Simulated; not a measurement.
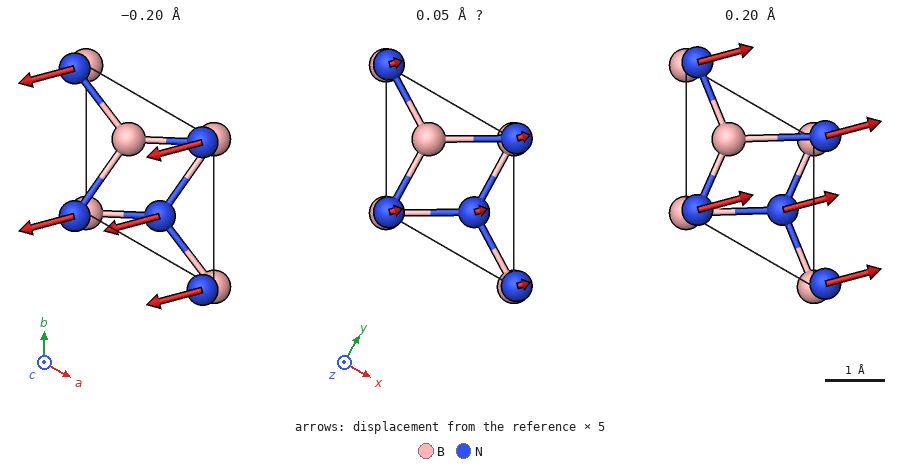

Energy scan for crystalline BN (P-6m2), in which the whole N sublattice is shifted rigidly, along Cartesian [1 1 0], all else fixed. A ball-and-stick model of the cell of the calculation, repeated 1 × 1 × 1 with one cell outlined, seen along the c axis. Red arrows: displacements from the reference.

Level of theory: DFT PBE+D3(BJ), scalar-relativistic, plane waves, PAW. Settings: plane-wave cutoff 420 eV; k-point mesh 12 × 12 × 4; occupations gaussian; smearing width 0.05 eV; no spin polarisation. Energies (free energies at the smearing named) are counted from the cell as listed in its source, which wasn't relaxed.

| displacement (Å) | energy change (meV/cell) |
| --- | --- |
| −0.200 | 1913 |
| −0.150 | 1029 |
| −0.100 | 439 |
| −0.050 | 106 |
| 0.000 | 0 |
| 0.050 | ? |
| 0.100 | 378 |
| 0.150 | 820 |
| 0.175 | 1094 |
| 0.200 | 1399 |

**One row is withheld. What is its energy?**

A straight line between the two neighbours gives 189 meV/cell. A cubic through the four nearest rows (−0.050, 0.000, 0.100, 0.150) gives, with Lagrange weights, (−0.1667)(106) + (0.6667)(0) + (0.6667)(378) + (−0.1667)(820) = 98 meV/cell. The calculation gives 98 meV/cell, so the cubic is right to the digits shown and the straight line 91 meV/cell too high, as the curve bends upwards here.

The whole profile:

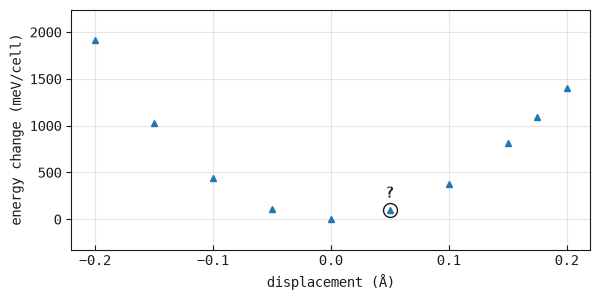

Run times: 10 of the runs behind this (PBE+D3(BJ) single point; inputs of 4 atoms) took 1.2 to 4.6 s of wall time each (median 3.9 s), on one thread (processor not recorded). The program was a development build.
